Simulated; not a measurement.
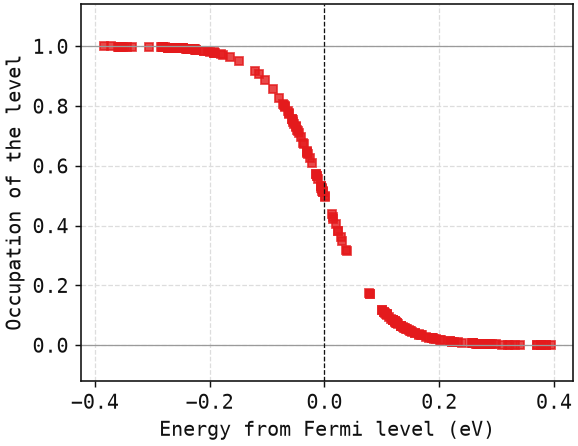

Occupations of the one-electron levels of the k mesh against their energy, from a run on InHg, space group P1 (No. 1), 2 atoms in the cell, with the program.

Which smearing scheme was used (Fermi-Dirac, Gaussian, Methfessel-Paxton or cold), and about what width?

Fermi-Dirac smearing with a width of 0.05 eV. The occupations stay between 0 and 1 and have long exponential tails; the slope at the Fermi level is 1/(4 × width).

Run time: a run of the calculation behind this (2 atoms in its input) took 2.9 min on one thread of Arm Neoverse V1, with a peak memory of 1.5 GiB. The host was shared with other jobs. The program was a development build.
